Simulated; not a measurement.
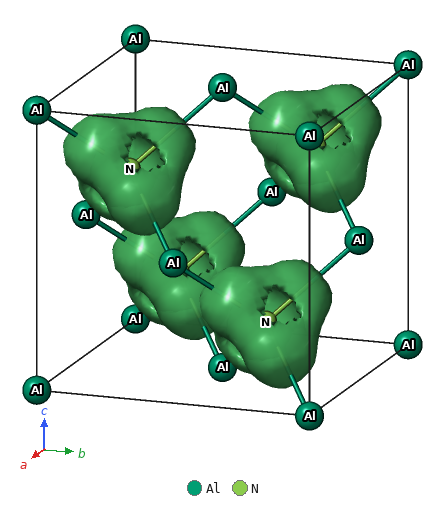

Figure 1: AlN. Isosurface of the electron localisation function at 0.8 (green), seen slightly off an axis. Only the valence region is drawn (cores and ρ < 0.01 e/Å³ removed). Sticks mark near contacts.

Space group F-43m; a cell that goes back to a database of computed crystals (as listed there, or changed since), not necessarily the ambient phase.

All numbers below come from an electronic-structure code, DFT r2SCAN, scalar-relativistic, plane waves, PAW.

Input

```
crystal:
  lattice:
    - [0.0, 2.1839935596, 2.1839935596]
    - [2.1839935596, 0.0, 2.1839935596]
    - [2.1839935596, 2.1839935596, 0.0]
  atoms:
    - { symbol: Al, position: [0.0, 0.0, 0.0] }
    - { symbol: "N", position: [0.75, 0.75, 0.75] }
basis:
  ecutwfc: 500
kpoints:
  mp_grid: { grid: [10, 10, 10] }
hamiltonian:
  xc: r2scan
scf:
  occupations: { method: gaussian, width: 0.05 }
output:
  forces: true
  stress: true
  eigenvalues: true
  write_density: true
  write_potential: true
  elf: true
  volumetric_format: npy
```

Launched as:

```sh
dft run input.yaml --threads 1 --pin off --max-ram 2560MiB --backend cpu --events-out ev --progress --plain --runs-dir out
```

Below, planes, directions and counts refer to the conventional cell (a = 4.37 Å, b = 4.37 Å, c = 4.37 Å, α = 90.00°, β = 90.00°, γ = 90.00°).

What do the ELF domains correspond to?

The surface consists of four regions on N in which the atom's valence shell and bonds are merged, counted in one cell of 8 atoms. Regions shared between cells count once. Profiles from the grid: Al–N (1.89 Å): the ELF peaks at about 0.90 in the valence shell of N, 0.8 Å from its nucleus, and is about 0.85 at the midpoint.

Does the calculation give a band gap?

It is gapped, with a Kohn–Sham gap of 3.9 eV on the k-point mesh (the band edges may lie off the mesh, which would make the gap smaller).

Run time: a run of the r2SCAN single point behind this (2 atoms in its input) took 13 s on one thread of AMD EPYC (Zen 3), with a peak memory of 0.35 GiB. The host was shared, and the program was a development build.
